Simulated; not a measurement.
# NiO2 (R-3m): settings compared, part 2 of 2

The steps go on from the part before.

### 3 Band structure, BLYP, collinear spin, ferromagnetic start

File input.yaml:

```yaml
crystal:
  lattice:
    - [1.4021288975, 0.8095194964, 6.9742947559]
    - [-1.4021288975, 0.8095194964, 6.9742947559]
    - [0.0, -1.6190389928, 6.9742947559]
  atoms:
    - { symbol: Ni, position: [0.0, 0.0, 0.0], spin: 1.0 }
    - { symbol: O, position: [0.378789, 0.378789, 0.378789] }
    - { symbol: O, position: [0.621211, 0.621211, 0.621211] }
hamiltonian:
  xc: blyp
  pseudopotentials: { kind: paw }
magnetization:
  spin_polarized: true
kpoints:
  mp_grid: { grid: [11, 11, 11] }
  band_path:
    path:
      - [[0.0, 0.0, 0.0], [0.5, 0.0, 0.0], [0.5, 0.175648454, -0.175648454]]
      - [[0.824351546, 0.5, 0.175648454], [0.5, 0.5, 0.5], [0.0, 0.0, 0.0], [0.337824227, 0.0, -0.337824227]]
      - [[0.662175773, 0.337824227, 0.0], [0.5, 0.5, 0.0], [0.662175773, 0.662175773, 0.175648454], [0.5, 0.5, 0.5]]
      - [[0.5, 0.0, 0.0], [0.824351546, 0.337824227, 0.337824227]]
    npoints: 14
scf:
  occupations: { method: fermi_dirac, width: 0.05 }
  n_extra_bands: 7
output:
  forces: true
  stress: true
  eigenvalues: true
  fatbands: true
```

Potentials or basis: built-in PAW.

Run with:

```sh
dft run input.yaml --threads 2 --pin off --max-ram 5632MiB --backend cpu --events-out ev --progress --plain --runs-dir out
```

Run time: 34 s. Hardware: 2 threads of Intel Xeon at 2.50GHz (Skylake/Cascade Lake), shared host; peak memory 0.53 GiB.

The run converged. Its results:

| Item | Value |
| --- | --- |
| Free energy | -6984.3460 eV |
| Pressure | 4.6 GPa |
| Largest force | 0.279 eV/Å |
| Band gap on the k mesh | 1.39 eV, indirect (least direct gap 1.65 eV) |
| Band gap along the path | 1.38 eV, indirect (least direct gap 1.59 eV) |
| Net moment | 0.00 μB per cell |
| Absolute moment | 0.00 μB per cell |

Forces on the atoms (eV/Å):
```
Ni   0.000  0.000  0.000
O    0.000  0.000  0.279
O    0.000  0.000 -0.279
```

Stress tensor (GPa, compression positive):
```
6.01 0.00 0.00
0.00 6.01 0.00
0.00 0.00 1.84
```

Levels at the corners of the path, in eV from the valence-band top:
Spin up:
```tsv
point	band 13	band 14	band 15	band 16	band 17	band 18
Γ	-0.80	-0.80	-0.11	2.48	2.48	7.16
L	-1.55	-1.47	-0.89	1.84	2.38	12.32
B1	-1.64	-0.66	-0.58	1.74	1.75	14.24
B	-1.64	-0.66	-0.58	1.74	1.75	14.24
Z	-0.80	-0.80	-0.09	2.48	2.48	7.96
Γ	-0.80	-0.80	-0.11	2.48	2.48	7.16
X	-1.64	-0.63	-0.60	1.74	1.75	14.36
Q	-1.64	-0.63	-0.60	1.74	1.75	14.36
F	-1.55	-1.47	-0.89	1.83	2.38	12.57
P1	-1.57	-1.45	-0.88	1.83	2.38	12.30
Z	-0.80	-0.80	-0.09	2.48	2.48	7.96
L	-1.55	-1.47	-0.89	1.84	2.38	12.32
P	-1.57	-1.45	-0.88	1.83	2.38	12.30
```
Spin down:
| point | band 12 | band 13 | band 14 | band 15 | band 16 | band 17 | band 18 | band 19 |
| --- | --- | --- | --- | --- | --- | --- | --- | --- |
| Γ | -1.12 | -0.80 | -0.80 | -0.11 | 2.48 | 2.48 | 7.16 | 10.53 |
| L | -1.60 | -1.55 | -1.47 | -0.89 | 1.84 | 2.38 | 12.32 | 12.82 |
| B1 | -2.50 | -1.64 | -0.66 | -0.58 | 1.74 | 1.75 | 14.24 | 14.56 |
| B | -2.50 | -1.64 | -0.66 | -0.58 | 1.74 | 1.75 | 14.24 | 14.56 |
| Z | -1.18 | -0.80 | -0.80 | -0.09 | 2.48 | 2.48 | 7.96 | 8.64 |
| Γ | -1.12 | -0.80 | -0.80 | -0.11 | 2.48 | 2.48 | 7.16 | 10.53 |
| X | -2.51 | -1.64 | -0.63 | -0.60 | 1.74 | 1.75 | 14.36 | 14.53 |
| Q | -2.51 | -1.64 | -0.63 | -0.60 | 1.74 | 1.75 | 14.36 | 14.53 |
| F | -1.60 | -1.55 | -1.47 | -0.89 | 1.83 | 2.38 | 12.57 | 12.96 |
| P1 | -1.59 | -1.57 | -1.45 | -0.88 | 1.83 | 2.38 | 12.30 | 13.19 |
| Z | -1.18 | -0.80 | -0.80 | -0.09 | 2.48 | 2.48 | 7.96 | 8.64 |
| L | -1.60 | -1.55 | -1.47 | -0.89 | 1.84 | 2.38 | 12.32 | 12.82 |
| P | -1.59 | -1.57 | -1.45 | -0.88 | 1.83 | 2.38 | 12.30 | 13.19 |

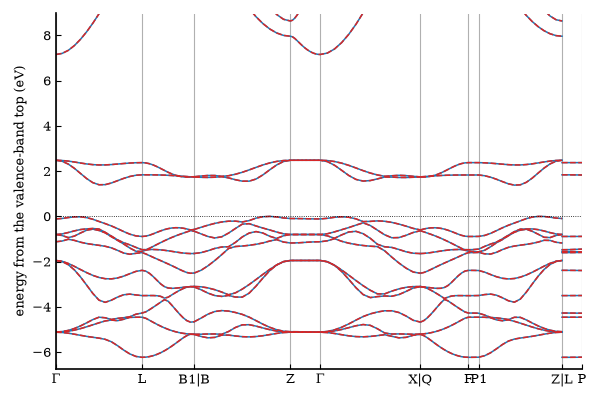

Bands along the path; spin up solid blue, spin down dashed red. Deeper bands lie below the picture.

Caveat: the pressure holds a Pulay correction of +0.7 GPa for the finite cutoff; the PAW data sets come from PBE, with cores solved anew for the run's functional, which leaves a small shift of forces and pressure; the starting moments weren't kept.

### 4 Band structure, LDA, collinear spin, ferromagnetic start

Changes to input.yaml since step 3:

```diff
@@ -10,3 +10,3 @@
 hamiltonian:
-  xc: blyp
+  xc: lda
   pseudopotentials: { kind: paw }
```

Run with:

```sh
dft run input.yaml --threads 2 --pin off --max-ram 5632MiB --backend cpu --events-out ev --progress --plain --runs-dir out
```

Wall time 36 s (2 threads of Intel Xeon at 2.50GHz (Skylake/Cascade Lake), shared host); peak memory 0.51 GiB.

The run converged. Its results:

```
Free energy             : -6880.8929 eV
Pressure                : -7.9 GPa
Largest force           : 0.975 eV/Å
Band gap on the k mesh  : 1.19 eV, indirect (least direct gap 1.46 eV)
Band gap along the path : 1.19 eV, indirect (least direct gap 1.39 eV)
Net moment              : 0.00 μB per cell
Absolute moment         : 0.00 μB per cell
```

Forces in eV/Å, atoms in the order of the input:
```
Ni   0.000  0.000  0.000
O    0.000  0.000 -0.975
O    0.000  0.000  0.975
```

Stress tensor (GPa, compression positive):
```
-8.74  0.00  0.00
 0.00 -8.74  0.00
 0.00  0.00 -6.29
```

Levels at the corners of the path, in eV from the valence-band top:
Spin up:
```
point  band 11  band 12  band 13  band 14  band 15  band 16  band 17  band 18  band 19  band 20
    Γ    -1.94    -1.28    -0.96    -0.96    -0.10     2.30     2.30     6.95    10.18    10.46
    L    -2.60    -1.73    -1.54    -1.49    -0.88     1.68     2.19    11.95    12.52    13.33
   B1    -3.28    -2.72    -1.60    -0.63    -0.56     1.54     1.55    13.94    14.22    14.76
    B    -3.28    -2.72    -1.60    -0.63    -0.56     1.54     1.55    13.94    14.22    14.76
    Z    -1.94    -1.33    -0.96    -0.96    -0.08     2.30     2.30     7.79     8.35    11.24
    Γ    -1.94    -1.28    -0.96    -0.96    -0.10     2.30     2.30     6.95    10.18    10.46
    X    -3.29    -2.73    -1.60    -0.61    -0.58     1.54     1.55    14.04    14.20    14.77
    Q    -3.29    -2.73    -1.60    -0.61    -0.58     1.54     1.55    14.04    14.20    14.77
    F    -2.60    -1.72    -1.54    -1.49    -0.88     1.67     2.19    12.17    12.69    12.98
   P1    -2.61    -1.73    -1.53    -1.48    -0.87     1.67     2.19    11.96    12.78    13.10
    Z    -1.94    -1.33    -0.96    -0.96    -0.08     2.30     2.30     7.79     8.35    11.24
    L    -2.60    -1.73    -1.54    -1.49    -0.88     1.68     2.19    11.95    12.52    13.33
    P    -2.61    -1.73    -1.53    -1.48    -0.87     1.67     2.19    11.96    12.78    13.10
```
Spin down:
| point | band 12 | band 13 | band 14 | band 15 | band 16 | band 17 | band 18 | band 19 |
| --- | --- | --- | --- | --- | --- | --- | --- | --- |
| Γ | -1.28 | -0.96 | -0.96 | -0.10 | 2.30 | 2.30 | 6.95 | 10.18 |
| L | -1.73 | -1.54 | -1.49 | -0.88 | 1.68 | 2.19 | 11.95 | 12.52 |
| B1 | -2.72 | -1.60 | -0.63 | -0.56 | 1.54 | 1.55 | 13.94 | 14.22 |
| B | -2.72 | -1.60 | -0.63 | -0.56 | 1.54 | 1.55 | 13.94 | 14.22 |
| Z | -1.33 | -0.96 | -0.96 | -0.08 | 2.30 | 2.30 | 7.79 | 8.35 |
| Γ | -1.28 | -0.96 | -0.96 | -0.10 | 2.30 | 2.30 | 6.95 | 10.18 |
| X | -2.73 | -1.60 | -0.61 | -0.58 | 1.54 | 1.55 | 14.04 | 14.20 |
| Q | -2.73 | -1.60 | -0.61 | -0.58 | 1.54 | 1.55 | 14.04 | 14.20 |
| F | -1.72 | -1.54 | -1.49 | -0.88 | 1.67 | 2.19 | 12.17 | 12.69 |
| P1 | -1.73 | -1.53 | -1.48 | -0.87 | 1.67 | 2.19 | 11.96 | 12.78 |
| Z | -1.33 | -0.96 | -0.96 | -0.08 | 2.30 | 2.30 | 7.79 | 8.35 |
| L | -1.73 | -1.54 | -1.49 | -0.88 | 1.68 | 2.19 | 11.95 | 12.52 |
| P | -1.73 | -1.53 | -1.48 | -0.87 | 1.67 | 2.19 | 11.96 | 12.78 |

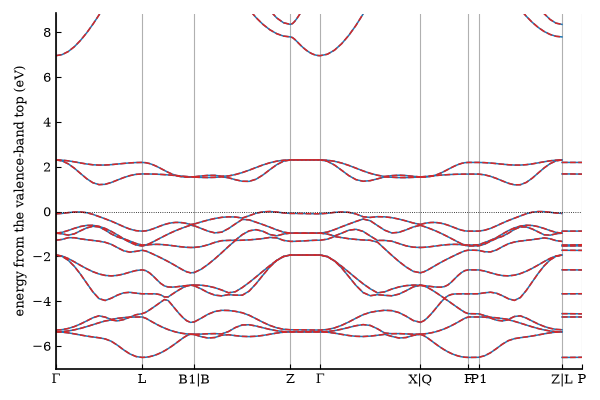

Bands along the path; spin up solid blue, spin down dashed red. Deeper bands lie below the picture.

Caveat: the pressure holds a Pulay correction of +0.8 GPa for the finite cutoff; the PAW data sets come from PBE, with cores solved anew for the run's functional, which leaves a small shift of forces and pressure; the starting moments weren't kept. LDA gaps usually lie below the measured ones, often by a third to a half.

### 5 Band structure, revPBE, collinear spin, ferromagnetic start

Changes to input.yaml since step 4:

```diff
@@ -10,3 +10,3 @@
 hamiltonian:
-  xc: lda
+  xc: revpbe
   pseudopotentials: { kind: paw }
```

Run with:

```sh
dft run input.yaml --threads 2 --pin off --max-ram 5632MiB --backend cpu --events-out ev --progress --plain --runs-dir out
```

Wall time 36 s (2 threads of Intel Xeon at 2.50GHz (Skylake/Cascade Lake), shared host); peak memory 0.52 GiB.

The run converged. Its results:

| Item | Value |
| --- | --- |
| Free energy | -6977.9232 eV |
| Pressure | 3.1 GPa |
| Largest force | 0.208 eV/Å |
| Band gap on the k mesh | 1.34 eV, indirect (least direct gap 1.60 eV) |
| Band gap along the path | 1.34 eV, indirect (least direct gap 1.54 eV) |
| Net moment | 0.00 μB per cell |
| Absolute moment | 0.00 μB per cell |

Forces in eV/Å, atoms in the order of the input:
```
Ni   0.000  0.000  0.000
O    0.000  0.000  0.208
O    0.000  0.000 -0.208
```

Stress tensor (GPa, compression positive):
```
4.06 0.00 0.00
0.00 4.06 0.00
0.00 0.00 1.33
```

Levels at the corners of the path, in eV from the valence-band top:
Spin up:
```csv
point,band 12,band 13,band 14,band 15,band 16,band 17,band 18,band 19
Γ,-1.16,-0.87,-0.87,-0.11,2.43,2.43,6.95,10.55
L,-1.64,-1.55,-1.46,-0.87,1.80,2.32,12.18,12.70
B1,-2.58,-1.61,-0.65,-0.57,1.69,1.70,14.17,14.55
B,-2.58,-1.61,-0.65,-0.57,1.69,1.70,14.17,14.55
Z,-1.21,-0.87,-0.87,-0.10,2.43,2.43,7.67,8.63
Γ,-1.16,-0.87,-0.87,-0.11,2.43,2.43,6.95,10.55
X,-2.59,-1.61,-0.62,-0.59,1.69,1.70,14.30,14.50
Q,-2.59,-1.61,-0.62,-0.59,1.69,1.70,14.30,14.50
F,-1.64,-1.55,-1.46,-0.88,1.79,2.32,12.45,12.89
P1,-1.65,-1.55,-1.45,-0.87,1.79,2.32,12.17,13.13
Z,-1.21,-0.87,-0.87,-0.10,2.43,2.43,7.67,8.63
L,-1.64,-1.55,-1.46,-0.87,1.80,2.32,12.18,12.70
P,-1.65,-1.55,-1.45,-0.87,1.79,2.32,12.17,13.13
```
Spin down:
```
point  band 11  band 12  band 13  band 14  band 15  band 16  band 17  band 18  band 19  band 20
    Γ    -1.92    -1.16    -0.87    -0.87    -0.11     2.43     2.43     6.95    10.55    10.57
    L    -2.49    -1.64    -1.55    -1.46    -0.87     1.80     2.32    12.18    12.70    13.66
   B1    -3.19    -2.58    -1.61    -0.65    -0.57     1.69     1.70    14.17    14.55    15.10
    B    -3.19    -2.58    -1.61    -0.65    -0.57     1.69     1.70    14.17    14.55    15.10
    Z    -1.92    -1.21    -0.87    -0.87    -0.10     2.43     2.43     7.67     8.63    11.60
    Γ    -1.92    -1.16    -0.87    -0.87    -0.11     2.43     2.43     6.95    10.55    10.57
    X    -3.19    -2.59    -1.61    -0.62    -0.59     1.69     1.70    14.30    14.50    15.09
    Q    -3.19    -2.59    -1.61    -0.62    -0.59     1.69     1.70    14.30    14.50    15.09
    F    -2.49    -1.64    -1.55    -1.46    -0.88     1.79     2.32    12.45    12.89    13.24
   P1    -2.50    -1.65    -1.55    -1.45    -0.87     1.79     2.32    12.17    13.13    13.28
    Z    -1.92    -1.21    -0.87    -0.87    -0.10     2.43     2.43     7.67     8.63    11.60
    L    -2.49    -1.64    -1.55    -1.46    -0.87     1.80     2.32    12.18    12.70    13.66
    P    -2.50    -1.65    -1.55    -1.45    -0.87     1.79     2.32    12.17    13.13    13.28
```

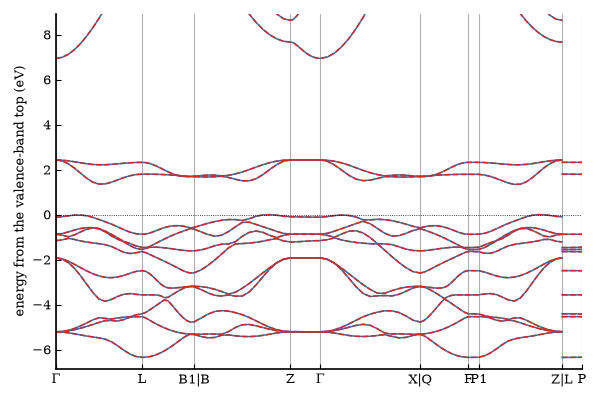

Bands along the path; spin up solid blue, spin down dashed red. Deeper bands lie below the picture.

Caveat: the pressure holds a Pulay correction of +0.5 GPa for the finite cutoff; the PAW data sets come from PBE, with cores solved anew for the run's functional, which leaves a small shift of forces and pressure; the starting moments weren't kept.

### 6 The runs side by side

| level | gap on the mesh (eV) | pressure (GPa) | moment (μB) | largest force (eV/Å) |
| --- | --- | --- | --- | --- |
| PBEsol | 1.25 | -3.8 | 0.00 | 0.50 |
| BLYP | 1.39 | 4.6 | 0.00 | 0.28 |
| LDA | 1.19 | -7.9 | 0.00 | 0.98 |
| revPBE | 1.34 | 3.1 | 0.00 | 0.21 |

Alike in all rows: task band structure; potentials or basis built-in PAW; spin collinear, ferromagnetic start; cell as given; k mesh 11 × 11 × 11; cutoff (eV) 420; smearing fermi-dirac 0.05 eV.

On the cell as given the gap runs from 1.19 eV (LDA) to 1.38 eV (BLYP). The pressure there spans -7.9 GPa (LDA) to 4.6 GPa (BLYP); a positive pressure means that this level wants a larger cell, a negative one a smaller.

Caveats: the PAW data sets come from PBE, with cores solved anew for the run's functional, which leaves a small shift of forces and pressure; the starting moments weren't kept.

Total energies depend on the potentials used, so only differences within one code and one set of settings carry meaning.
